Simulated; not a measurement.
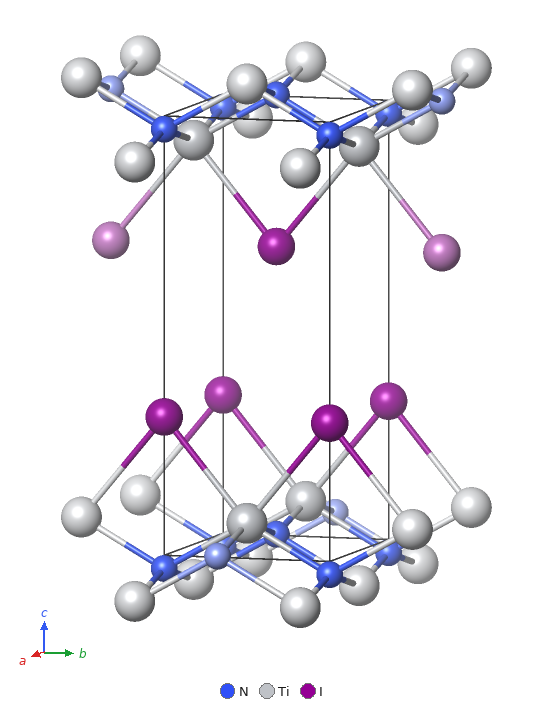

Crystal structure, ball-and-stick style, seen slightly off an axis. The lines enclose the simulation cell; boundary atoms appear with their images. Atoms of adjacent cells appear where they bond to atoms in the box, in fainter colours.

```xyz
6
Lattice="3.9677 0.0000 0.0000 0.0000 3.5388 0.0000 0.0000 0.0000 9.0157" Properties=species:S:1:pos:R:3 pbc="T T T"
N     0.0000    0.0000    8.7452
N     1.9839    1.7694    0.2705
Ti    0.0000    1.7694    0.7213
Ti    1.9839    0.0000    8.2945
I     0.0000    0.0000    2.8400
I     1.9839    1.7694    6.1758
```

Run with DFT, PAW plane waves, PBE and these settings: a 420 eV plane-wave basis, k-point mesh 7×7×3, Methfessel-Paxton smearing of 0.056 eV, no spin polarisation.

> Predict the Bader charges.

Ti +1.89 e; I -0.44 e; N -1.45 e.

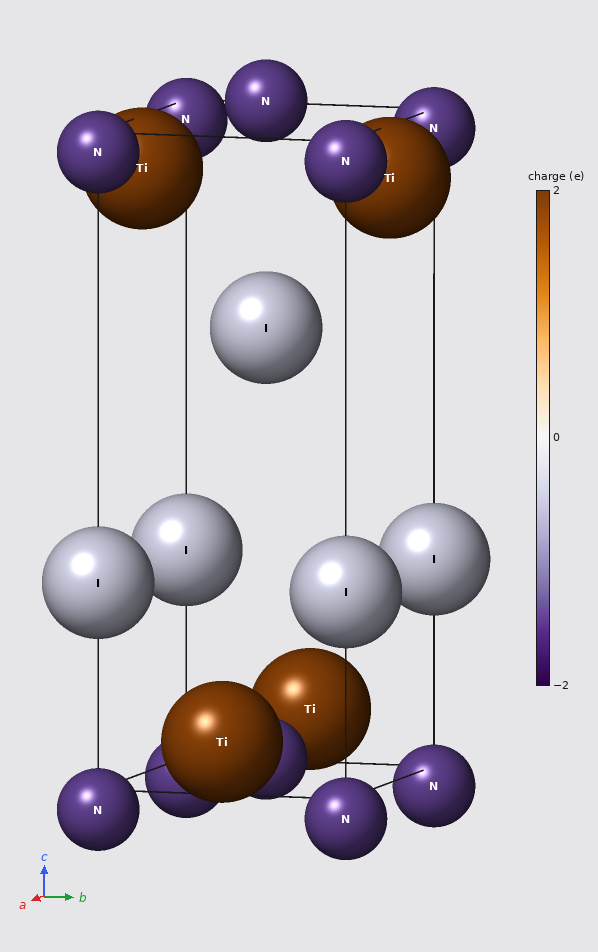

The atoms coloured by those charges.

The picture shows a structure as deposited in the Crystallography Open Database, scaled to 102.0 % of the listed volume; the geometry isn't optimised. It went into a calculation with the program.

At this level of theory the cell isn't at rest (force components up to 0.8 eV/Å), so its distances can differ from those at equilibrium, the more so the softer the solid.

Time and hardware: the run behind this (6 atoms in its input) took 41 s of wall time on one thread (processor not recorded). The program was a development build.
